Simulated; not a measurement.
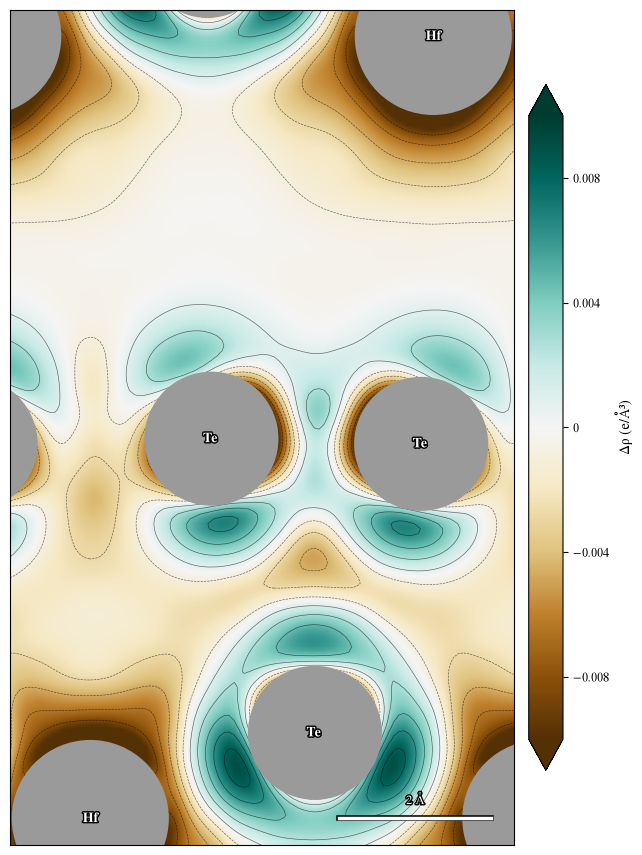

HfTe$_{3}$: difference of two self-consistent densities at the same geometry, ρ(r2SCAN) − ρ(PBE), on the (010) plane of the conventional cell. Grey discs cover the cores, where the PAW densities can't be compared. Cores are masked to 1.0 Å (Hf) and 0.9 Å (Te).

Space group P2_1/m; not relaxed (largest force 0.5 eV/Å). Spin-orbit coupling, left out here, splits and shifts the levels of such heavy elements, by tenths of an eV up to several eV. The cell comes from a database of computed structures, not from a measurement.

Both runs: unnamed code, scalar-relativistic, plane waves and PAW, same cutoff, k-points and PAW files (made with PBE).

```xyz
8
Lattice="5.9468 0.0000 0.0000 0.0000 3.9845 0.0000 -1.4191 0.0000 10.3216" Properties=species:S:1:pos:R:3 pbc="T T T"
Hf    1.4825    2.9884    1.6414
Hf    3.0451    0.9961    8.6802
Te    1.6436    2.9884    7.0184
Te    2.8841    0.9961    3.3032
Te    4.4648    2.9884    0.5112
Te    0.0628    0.9961    9.8104
Te    4.4106    2.9884    6.9498
Te    0.1171    0.9961    3.3718
```

How does the change of level move the electrons?

Against PBE, and outside the masked cores, the largest gain, 0.012 e/Å³, lies 1.1 Å from a tellurium nucleus, and the largest loss lies at the edge of the masked core of Hf. Bader charges are Hf +1.64 and Te −0.78 to −0.43 e with PBE and Hf +1.78 and Te −0.87 to −0.46 e with r2SCAN. At this volume the pressure is 1 GPa with PBE and 0 GPa with r2SCAN.

Run times: of two timed runs behind this (inputs of 8 atoms), the shorter took 35 s of wall time and the longer 43 s, on 2 threads of AMD EPYC 9R45 (Zen 5). Launch command: `dft run input.yaml --threads 2 --pin off --max-ram 4096MiB --backend cpu --events-out ev --progress --plain --runs-dir out`. The hosts were shared with other jobs. The program was a development build.
